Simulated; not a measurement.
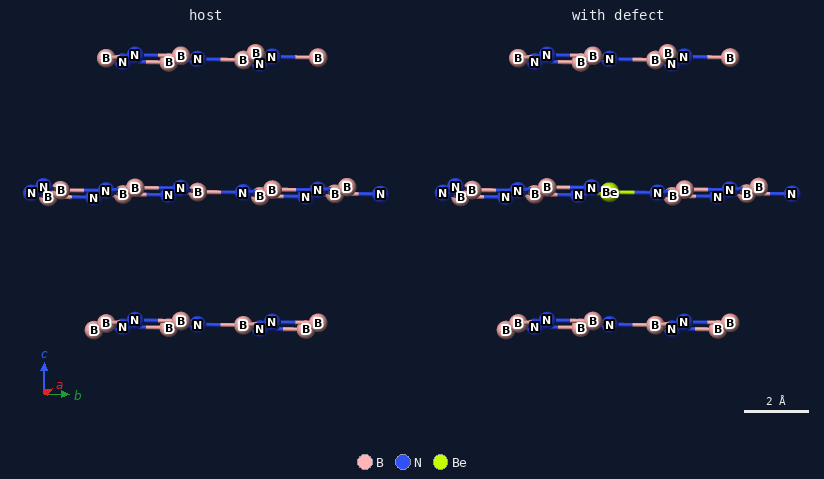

Left: perfect BN. Right: the same region with one point defect, after relaxing the atoms in a supercell of 36 sites. A ball-and-stick model of the atoms within 6.0 Å of one point, in a slice 4.2 Å thick across the line of sight, seen from a free direction.

The calculation used DFT PBE, scalar-relativistic, plane waves, PAW. Set-up: plane-wave cutoff 420 eV; k-point mesh 2 × 2 × 2; occupations gaussian; smearing width 0.01 eV; no spin polarisation. The cell is small and the k-mesh coarse, so the numbers are rough. A uniform background neutralises the charged cell. The axes drawn are those of the host's conventional cell.

Question: Which defect is it?

Answer: A boron atom is replaced by beryllium.

The charge state of the cell is +1.

Question: What does the relaxation do around it?

Answer: In the host the B atom has 3 N at 1.45 Å; the Be atom ends with 3 N at 1.54 Å. Of the host's atoms, a nitrogen atom moves furthest from its site, by 0.10 Å.

Limits of the set-up: layers or molecules are held without a dispersion correction, so any spacing between them is unreliable.

Wall-clock times with 36 atoms in the input, where recorded: PBE single point, 3 s on 4 threads of AMD EPYC 7R43 (Zen 3); PBE relaxation, 45 s on 4 threads of Arm Neoverse V2. This isn't a like-for-like benchmark. The machines were shared, so the times are rough. The program was a development build.
